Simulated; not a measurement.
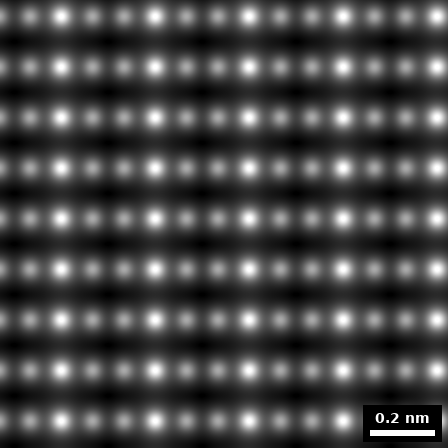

Projected-potential map of a crystal. Computed as the sum of neutral-atom potentials (tabulated electron scattering factors, B = 0.5 Å²) projected along the beam and smoothed by 0.25 Å; brighter is more positive. The display is stretched by a gamma of 0.6; percentages refer to the linear signal.

**Give the net of the columns and its spacings.**

The pattern repeats on a rectangular net of 1.6 × 2.9 Å.

**What is the plane group of the image?**

p2mm: mirror lines in two perpendicular directions, with twofold points where they cross.

**How many columns does the smallest repeating cell hold, and how many levels of brightness?**

3 columns in the primitive cell of 4.6 Å², with 2 levels of brightness (about 100, 50 % of the brightest, counted from the darkest point).

The crystal is TaNi2 (I4/mmm, No. 139) seen along [101]. Structure used: the input geometry of an electronic-structure calculation (not necessarily at equilibrium).

Timing: the run behind this (3 atoms in its input) took 25 s of wall time on 2 threads (processor not recorded). The program was a development build.
